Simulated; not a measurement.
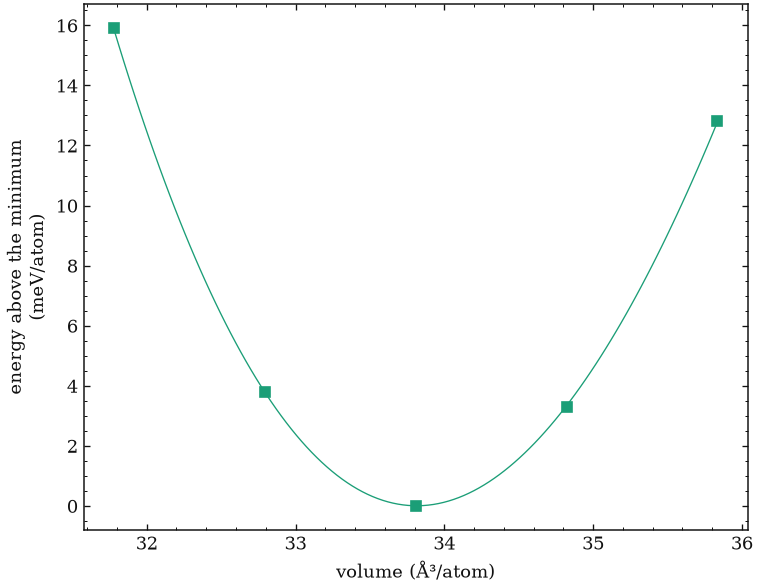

The figure shows the energy above the minimum against volume.

Method: third-order Birch-Murnaghan fit to density functional energies at scaled volumes of the given relaxed cell, shape and atoms relaxed at each volume (as far as symmetry leaves them free); energies count from the fitted minimum; plane waves with PAW datasets, Γ-centred k mesh. Level: r2SCAN, no spin polarisation.

**For which of these solids was it computed?**
A. MgTe, P6_3mc (No. 186)
B. Al, Fm-3m (No. 225)
C. Ca, I4/mmm (No. 139)

A, MgTe: energy above the minimum from 0.0 meV/atom to 15.9 meV/atom, V0 33.81 Å³/atom, B0 37.4 GPa. The others give: Al, energy above the minimum from 0.0 meV/atom to 18.2 meV/atom, V0 15.9 Å³/atom, B0 91.9 GPa; Ca, energy above the minimum from 0.0 meV/atom to 9.4 meV/atom, V0 43.33 Å³/atom, B0 17.7 GPa.

Time and hardware: 15 of the runs behind this needed 2.5 to 99 s of wall time each (median 27 s), on one thread of Arm Neoverse V1 or Arm Neoverse V2. The hosts were shared with other jobs. The program was a development build.
